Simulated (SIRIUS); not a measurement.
## BP: 7 runs along one coordinate

System: BP (F-43m, 2 atoms in the cell).
Method: Kohn-Sham DFT of a periodic cell, PBE, dojo-sr-pbe-0.4.1-standard, no spin polarisation (SIRIUS 7.10.0).

The 7 runs differ only in the geometry, by an even scaling of the cell at fixed fractional positions. The structure derives from an entry of the Crystallography Open Database.

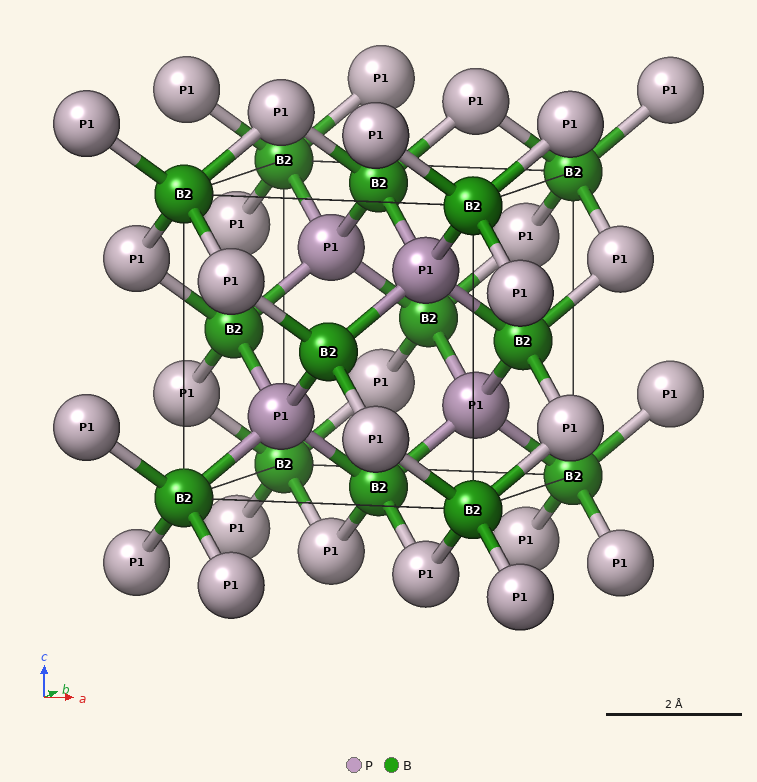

Figure 1. The structure of run 4 (ball-and-stick view of the cell 4 times as large as that of the calculation, set on its symmetry axes, seen slightly off an axis; neighbours outside the cell are drawn fainter; atoms are numbered from 1 in the order of the input).

### Input of run 4
```
{
  "control": {
    "processing_unit": "cpu",
    "verbosity": 2,
    "num_bands_to_print": 10,
    "print_forces": true,
    "print_stress": true
  },
  "parameters": {
    "electronic_structure_method": "pseudopotential",
    "xc_functionals": ["XC_GGA_X_PBE", "XC_GGA_C_PBE"],
    "gk_cutoff": 8.8,
    "pw_cutoff": 17.6,
    "ngridk": [10, 10, 10],
    "shiftk": [0, 0, 0],
    "smearing": "fermi_dirac",
    "smearing_width": 0.0018374661,
    "num_bands": 10,
    "num_mag_dims": 0,
    "num_dft_iter": 100,
    "energy_tol": 1e-08,
    "density_tol": 1e-06
  },
  "iterative_solver": {
    "type": "davidson",
    "min_tolerance": 1e-10
  },
  "mixer": {
    "type": "anderson",
    "beta": 0.7,
    "max_history": 8
  },
  "settings": {
    "tol_ne": 1e-10
  },
  "unit_cell": {
    "lattice_vectors": [
      [0.0, 0.707106781187, 0.707106781187],
      [0.707106781187, 0.0, 0.707106781187],
      [0.707106781187, 0.707106781187, 0.0]
    ],
    "lattice_vectors_scale": 6.0638487579,
    "atom_coordinate_units": "lattice",
    "atom_types": ["P", "B"],
    "atom_files": {
      "P": "P.json",
      "B": "B.json"
    },
    "atoms": {
      "P": [
        [0.75, 0.75, 0.75]
      ],
      "B": [
        [0.0, 0.0, 0.0]
      ]
    }
  }
}
```

Command:
```bash
upf_to_json P.upf
upf_to_json B.upf
OMP_NUM_THREADS=1 sirius.scf --input=sirius.json --output=out.json --task=0
```

Lattice vectors (Å) and fractional positions of run 4:
```
   0.000000    2.269000    2.269000
   2.269000    0.000000    2.269000
   2.269000    2.269000    0.000000
P   0.750000  0.750000  0.750000
B   0.000000  0.000000  0.000000
```

Run 3 has the same physical settings and fractional positions; its lattice vectors (Å) are:
```
   0.000000    2.253771    2.253771
   2.253771    0.000000    2.253771
   2.253771    2.253771    0.000000
```

### Results, with one run withheld

| run | volume per atom (Å³) | free energy per atom, from the lowest run given (meV) | pressure (GPa) | gap on the mesh (eV) |
| --- | --- | --- | --- | --- |
| 1 | 10.981 | 28.31 | 12.46 | 1.17 |
| 2 | 11.214 | 13.22 | 8.27 | 1.20 |
| 3 | 11.448 | ? | ? | ? |
| 4 | 11.682 | 0.00 | 0.99 | 1.25 |
| 5 | 11.915 | 0.86 | −2.16 | 1.28 |
| 6 | 12.149 | 6.10 | −5.02 | 1.30 |
| 7 | 12.383 | 15.32 | −7.62 | 1.33 |

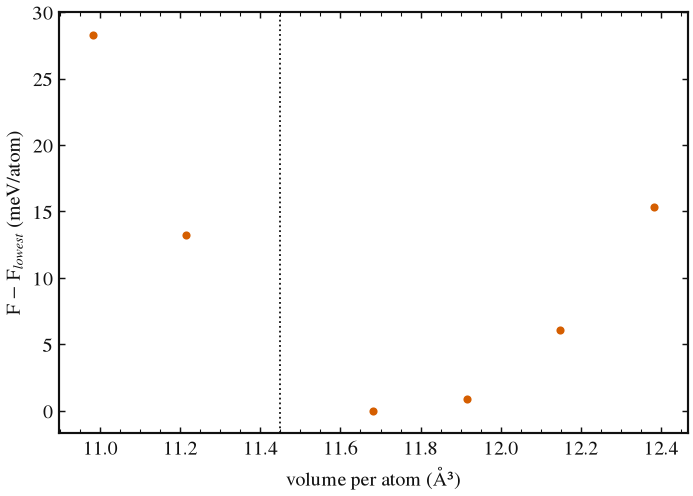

Figure 2. Free energy per atom of the runs given; the dotted line marks run 3.

Fit the runs given and predict run 3.

A cubic polynomial in V^(−2/3) (the Birch–Murnaghan form), fitted to the 6 runs given, misses them by at most 0.01 meV per atom. With x = V^(−2/3) − 0.19400 Å⁻², it reads F = −0.11645 + 396.18 x + 3.5509e+05 x² − 70699 x³ (meV per atom). At run 3 it gives 3.94 meV per atom, and the run itself gives 3.96. The slope of the fit gives a pressure −dF/dV of 4.47 GPa there, and the run prints 4.46 GPa. The fit has its minimum at 11.754 Å³ per atom, where V d²F/dV² gives 161 GPa: the bulk modulus at this level, since symmetry fixes the shape and the positions. The gap on the mesh goes, without turning, from 1.17 eV in run 1 to 1.33 eV in run 7; run 3 has 1.22 eV. These are gaps of this functional on this mesh, which can miss the band edges; they aren't the measured gap.

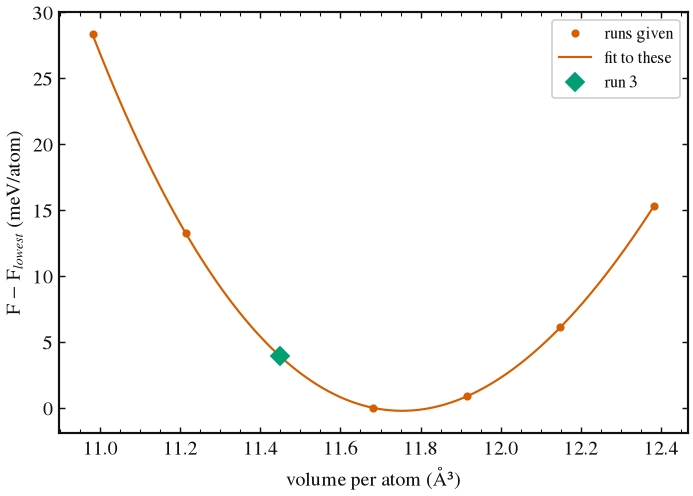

Figure 3. The fit and the withheld run.

### Some lines of the output (run 3)
```
[...]
[find] Efermi                         :       0.37153115
[find] Total energy                   :      -9.89657770 (Ha),     -19.79315541 (Ry)
[find] Free energy (E-TS)             :      -9.89657771 (Ha),     -19.79315541 (Ry)
[find] band gap (eV)                  :       1.22495855
[find] Efermi                         :       0.37153108
[find] band gap (eV)                  :       1.22495542
[find] Efermi                         :       0.37153098
[find] band gap (eV)                  :       1.22495515
[find] Efermi                         :       0.37153096
[find] band gap (eV)                  :       1.22495461
[find] Efermi                         :       0.37153097
[find] band gap (eV)                  :       1.22495432
[find] band gap (eV)                  :       1.22495447
[find] band gap (eV)                  :       1.22495446
```

Timing: 7 timed runs behind this (PBE single point; inputs of 2 atoms) took 22 to 30 s of wall time each (median 24 s), on one thread of Arm Neoverse V1. The hosts were shared with other jobs.
